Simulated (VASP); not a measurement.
**A series of single points on MgO$_{2}$**

System: MgO$_{2}$ (Pa-3, 12 atoms in the cell).
Method: Kohn-Sham DFT of a periodic cell, PBEsol, VASP PAW PBE potentials, recommended, no spin polarisation (VASP 6.6.1).

The 7 runs differ only in the geometry, by an even scaling of the cell at fixed fractional positions. The structure derives from a Materials Project entry.

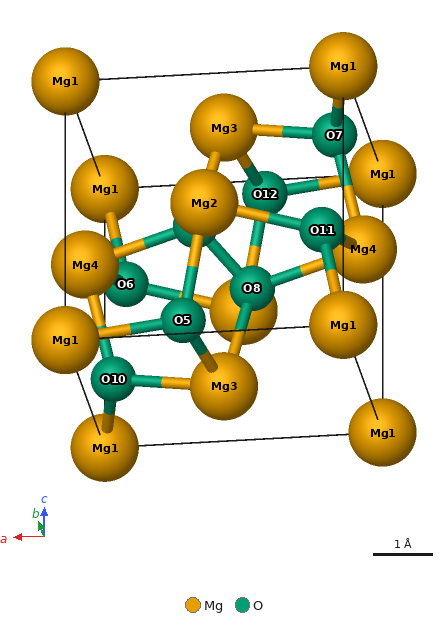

Figure 1. The structure of run 4 (ball-and-stick view of the cell of the calculation, seen at an oblique angle; atoms are numbered from 1 in the order of the input).

### INCAR of run 4
```
PREC = Accurate ; ENCUT = 520
EDIFF = 1E-7 ; ISMEAR = -1
SIGMA = 0.05 ; LREAL = F
LASPH = T ; NELM = 60
ALGO = Normal ; ISIF = 2
LWAVE = F ; LCHARG = F
GGA = PS ; NBANDS = 40
KPAR = 4
```

### KPOINTS of run 4
```
regular mesh
0
Gamma
  6 6 6
```

### POSCAR of run 4
```
MgO2
1.0
    4.8286124700      0.0000000000      0.0000000000
    0.0000000000      4.8286124700      0.0000000000
    0.0000000000      0.0000000000      4.8286124700
Mg O
4 8
Direct
    0.0000000000      0.0000000000      0.0000000000
    0.5000000000      0.0000000000      0.5000000000
    0.5000000000      0.5000000000      0.0000000000
    0.0000000000      0.5000000000      0.5000000000
    0.5894244400      0.9105755600      0.0894244400
    0.9105755600      0.0894244400      0.5894244400
    0.0894244400      0.5894244400      0.9105755600
    0.4105755600      0.4105755600      0.4105755600
    0.5894244400      0.5894244400      0.5894244400
    0.9105755600      0.4105755600      0.0894244400
    0.0894244400      0.9105755600      0.4105755600
    0.4105755600      0.0894244400      0.9105755600
```

Command:
```bash
cat potpaw_PBE.64/Mg/POTCAR potpaw_PBE.64/O/POTCAR > POTCAR
mpirun -np 4 vasp_std > vasp.out
```

Lattice vectors (Å) and fractional positions of run 4:
```
   4.828612    0.000000    0.000000
   0.000000    4.828612    0.000000
   0.000000    0.000000    4.828612
Mg  0.000000  0.000000  0.000000
Mg  0.500000  0.000000  0.500000
Mg  0.500000  0.500000  0.000000
Mg  0.000000  0.500000  0.500000
O   0.589424  0.910576  0.089424
O   0.910576  0.089424  0.589424
O   0.089424  0.589424  0.910576
O   0.410576  0.410576  0.410576
O   0.589424  0.589424  0.589424
O   0.910576  0.410576  0.089424
O   0.089424  0.910576  0.410576
O   0.410576  0.089424  0.910576
```

Run 5 differs from it as follows:
```diff
-    4.8286124700      0.0000000000      0.0000000000
-    0.0000000000      4.8286124700      0.0000000000
-    0.0000000000      0.0000000000      4.8286124700
+    4.8605909680      0.0000000000      0.0000000000
+    0.0000000000      4.8605909680      0.0000000000
+    0.0000000000      0.0000000000      4.8605909680
```

### Results, with one run withheld

| run | volume per atom (Å³) | free energy per atom, from the lowest run given (meV) | pressure (GPa) | gap on the mesh (eV) |
| --- | --- | --- | --- | --- |
| 1 | 8.819 | 20.30 | 11.12 | 4.21 |
| 2 | 9.007 | 9.26 | 7.15 | 4.09 |
| 3 | 9.194 | 2.61 | 3.57 | 3.97 |
| 4 | 9.382 | 0.00 | 0.34 | 3.85 |
| 5 | 9.569 | ? | ? | ? |
| 6 | 9.757 | 5.21 | −5.20 | 3.63 |
| 7 | 9.945 | 12.37 | −7.56 | 3.53 |

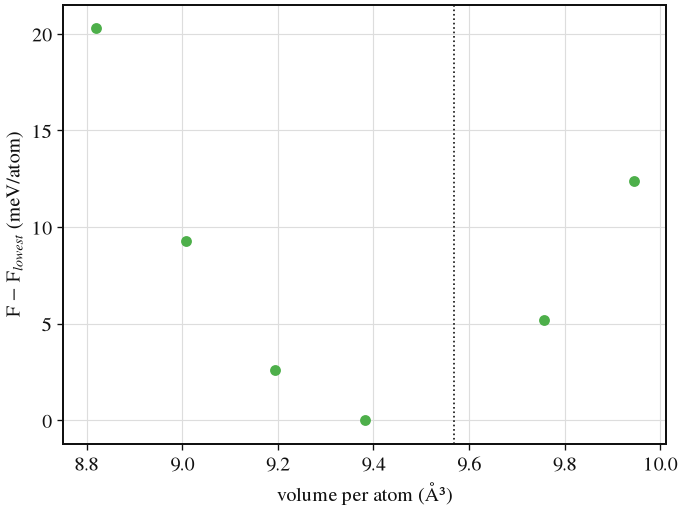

Figure 2. Free energy per atom of the runs given; the dotted line marks run 5.

Fit the runs given and predict run 5.

A cubic polynomial in V^(−2/3) (the Birch–Murnaghan form), fitted to the 6 runs given, misses them by at most 0.03 meV per atom. With x = V^(−2/3) − 0.22553 Å⁻², it reads F = 0.28923 + 543.23 x + 1.9913e+05 x² + 77632 x³ (meV per atom). At run 5 it gives 0.97 meV per atom, and the run itself gives 0.98. The slope of the fit gives a pressure −dF/dV of −2.26 GPa there, and the run prints −2.57 GPa. The two needn't agree exactly: the fit is approximate, and the printed stress carries an error of its own. The fit has its minimum at 9.422 Å³ per atom, where V d²F/dV² gives 151 GPa. Cell shape and fractional positions are held, so this is the stiffness under even scaling; the relaxed bulk modulus wasn't computed. The gap on the mesh goes, without turning, from 4.21 eV in run 1 to 3.53 eV in run 7; run 5 has 3.74 eV. These are gaps of this functional on this mesh, which can miss the band edges; they aren't the measured gap.

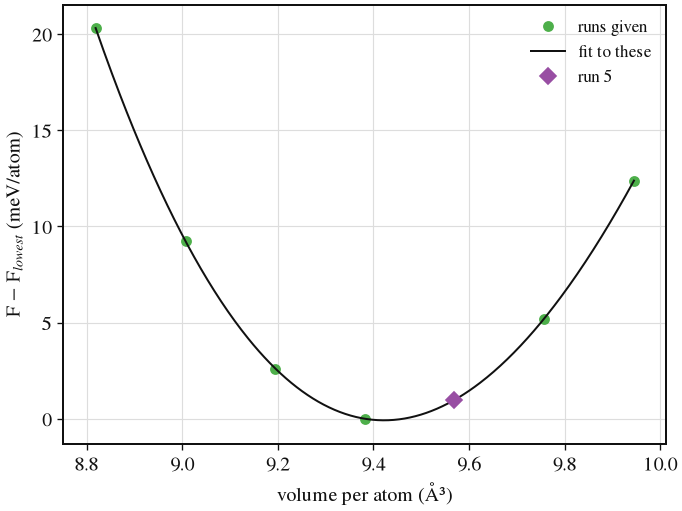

Figure 3. The fit and the withheld run.

### OSZICAR and lines of OUTCAR (run 5)
```
N       E                     dE             d eps       ncg     rms          rms(c)
DAV:   1     0.308179432859E+03    0.30818E+03   -0.29722E+04  1976   0.131E+03
DAV:   2    -0.539153818294E+02   -0.36209E+03   -0.35055E+03  2408   0.288E+02
DAV:   3    -0.743116045127E+02   -0.20396E+02   -0.20252E+02  2392   0.720E+01
DAV:   4    -0.744705151093E+02   -0.15891E+00   -0.15876E+00  2344   0.697E+00
DAV:   5    -0.744717025142E+02   -0.11874E-02   -0.11873E-02  2272   0.580E-01    0.160E+01
DAV:   6    -0.702916163961E+02    0.41801E+01   -0.91401E+00  2256   0.147E+01    0.730E+00
DAV:   7    -0.698249225182E+02    0.46669E+00   -0.85215E-01  2264   0.498E+00    0.324E+00
DAV:   8    -0.697720356830E+02    0.52887E-01   -0.15370E-01  2144   0.272E+00    0.394E-01
DAV:   9    -0.697734757385E+02   -0.14401E-02   -0.24579E-02  2304   0.777E-01    0.216E-01
DAV:  10    -0.697733434370E+02    0.13230E-03   -0.26620E-03  2304   0.272E-01    0.446E-02
DAV:  11    -0.697733954784E+02   -0.52041E-04   -0.11499E-04  2384   0.647E-02    0.233E-02
DAV:  12    -0.697733877725E+02    0.77059E-05   -0.49103E-05  2288   0.348E-02    0.320E-03
DAV:  13    -0.697733881185E+02   -0.34599E-06   -0.69554E-07  2344   0.451E-03    0.891E-04
DAV:  14    -0.697733881108E+02    0.76589E-08   -0.20076E-08  1424   0.880E-04
   1 F= -.69773388E+02 E0= -.69773388E+02  d E =-.465995E-10
[... from OUTCAR:]
  free energy    TOTEN  =       -69.77338811 eV
  energy without entropy =      -69.77338811  energy(sigma->0) =      -69.77338811
 E-fermi :   3.8031     XC(G=0): -10.9619     alpha+bet :-11.1728
  free  energy   TOTEN  =       -69.7733881108 eV
  energy  without entropy=      -69.7733881108  energy(sigma->0) =      -69.77338811
```

Wall times with 12 atoms in the input: PBEsol single point, 31 s; PBEsol equation of state (6 runs), 23 to 46 s each. They ran on 4 MPI ranks of Intel Xeon Platinum 8375C (Ice Lake). This isn't a like-for-like benchmark. The hosts were shared, so the times are rough.
